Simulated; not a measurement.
The structure in question:

```cif
data_structure
_symmetry_space_group_name_H-M 'P 1'
_symmetry_Int_Tables_number 1
_cell_length_a 4.0134
_cell_length_b 4.0134
_cell_length_c 10.6960
_cell_angle_alpha 90.000
_cell_angle_beta 90.000
_cell_angle_gamma 90.000
_cell_volume 172.28
loop_
_atom_site_label
_atom_site_type_symbol
_atom_site_fract_x
_atom_site_fract_y
_atom_site_fract_z
_atom_site_occupancy
Zr1 Zr 0.00000 0.00000 0.00000 1
Zr2 Zr 0.00000 0.50000 0.25000 1
O1 O 0.50000 0.50000 0.28929 1
O2 O 0.00000 0.00000 0.21071 1
O3 O 0.00000 0.50000 0.44201 1
O4 O 0.00000 0.50000 0.05799 1
Zr3 Zr 0.50000 0.50000 0.50000 1
Zr4 Zr 0.50000 0.00000 0.75000 1
O5 O 0.00000 0.00000 0.78929 1
O6 O 0.50000 0.50000 0.71071 1
O7 O 0.50000 0.00000 0.94201 1
O8 O 0.50000 0.00000 0.55799 1
```

**Characterise the structure given above.**

Formula: ZrO$_{2}$. The symmetry is that of I-4m2 (No. 119), on a body-centred tetragonal lattice. Counting shared atoms by their share gives 4 Zr, 8 O, or 12 atoms. Zr is linked to six O at 2.05 to 2.25 Å. About every O there are three Zr at 2.05 to 2.25 Å. Not all metal-metal contacts are counted. The bonds build a three-dimensional framework.

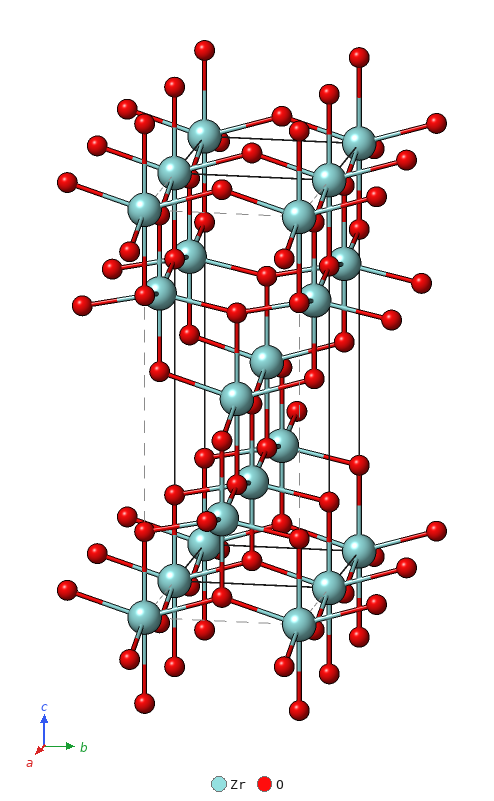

An orthographic ball-and-stick view of the structure, slightly off an axis. The structure is repeated 2×1×1 times; solid lines mark one conventional unit cell. A few atoms beyond the faces are included.

The initial geometry was a structure listed in the Materials Project. The cell was then strained or its atoms displaced on purpose. It was run through an electronic-structure code as a DFT input.

At this level of theory the run's own cell isn't at rest (force components up to 2.1 eV/Å), so its distances can differ from those at equilibrium, the more so the softer the solid.

The r2SCAN single point behind this (6 atoms in its input) took 19 s on 2 threads of Intel Xeon Platinum 8259CL (Skylake/Cascade Lake), with a peak memory of 0.6 GiB. The command was `dft run input.yaml --threads 2 --pin off --max-ram 5120MiB --backend cpu --events-out ev --progress --plain --runs-dir out`. The host was shared, so the time is rough. The program was a development build.
